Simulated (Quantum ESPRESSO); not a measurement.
System: SnTe (space group F-43m).

Computed with Quantum ESPRESSO 7.5: plane-wave DFT, no spin polarisation; energies at scaled volumes of the given cell, shape and fractions fixed, counted from the fit's minimum, third-order Birch-Murnaghan fit. All runs: no spin polarisation.

- occupations: Fermi–Dirac
- smearing width: 0.05 eV

Settings that differ: r2SCAN: density cutoff 3810 eV, wave cutoff 952 eV, k mesh 4×4×4, potentials SG15-PBE-1.2; PBEsol: density cutoff 7400 eV, wave cutoff 925 eV, k mesh 7×7×7, potentials GBRV-1.5-PBEsol.

What does the calculation give for the pressure against volume, with one curve for each functional? The cases: r2SCAN; PBEsol.

The fitted equilibrium volumes, smallest first, are r2SCAN 44.345, PBEsol 44.352 Å³/atom. The fitted bulk moduli, smallest first, are PBEsol 26.4, r2SCAN 26.8 GPa. For r2SCAN, the pressure falls from 0.02 GPa at volume 44.27 Å³/atom to −2.61 GPa at 49.92 Å³/atom. For PBEsol, the pressure falls from −0.01 GPa at volume 44.27 Å³/atom to −2.57 GPa at 49.92 Å³/atom.

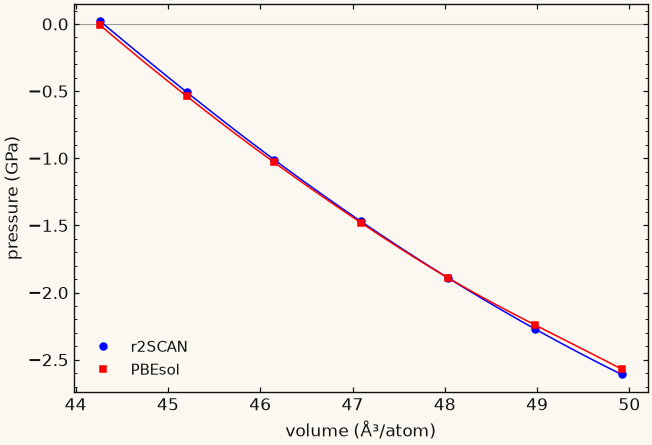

Note: the fit and the printed pressures may not fully agree, or the minimum may lie near the end of the range; potentials made for another functional (r2SCAN).

Wall-clock times with 2 atoms in the input: PBEsol single point (7 runs), 27 to 37 s each; r2SCAN single point (7 runs), 2.4 to 2.8 min each; PBEsol equation of state, 3.8 min; r2SCAN equation of state, 18 min. They ran on 2 MPI ranks of Arm Neoverse V2. The times give a sense of scale, and aren't a controlled comparison. The hosts were shared with other jobs, which can slow a run.
